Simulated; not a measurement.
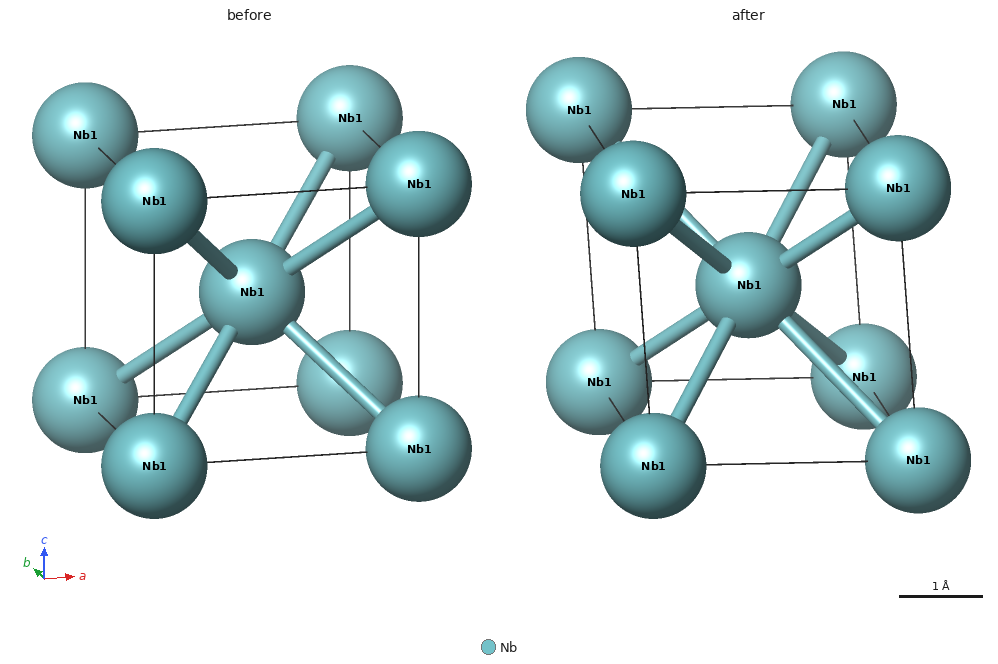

Left: a symmetric starting cell of Nb. Right: the same structure after one change, at the same scale. A ball-and-stick model of the conventional cell (2 times the calculation's cell), seen slightly off an axis. Lengths and directions refer to the drawn axes.

Theory: DFT PBE, scalar-relativistic, plane waves, PAW. Set-up: plane-wave cutoff 420 eV; k-point mesh 18 × 18 × 18; occupations gaussian; smearing width 0.1 eV; no spin polarisation.

**What distinguishes the right structure from the left one?**

The cell is strained by −10.3 % along [1 −1 1] and +7.7 % across it (volume +4.0 %), the atoms keeping their fractional coordinates. No relaxation follows. The starting cell wasn't computed here and needn't be at equilibrium, so the pressure needn't be due to the change alone.

**What does the change do?**

The pressure is −5.5 GPa (not all of it need come from the change, since the unchanged cell can be under pressure at this level too). The principal stresses (compression positive) are 4.8 GPa along [1 −1 1] and −10.6 GPa across it. All forces vanish by symmetry. Near-neighbour distances before and after: Nb–Nb 2.882 → 2.585 to 3.050 Å. The space group (tolerance 0.01 Å) goes from Im-3m (No. 229) to R-3m (No. 166).

Timing: the PBE single point behind this took 13 s (wall time) on one thread (processor not recorded). The command was `dft run input.yaml --threads 1 --pin off --max-ram 1331MiB --backend cpu --events-out ev --progress --plain --runs-dir out`. The program was a development build.
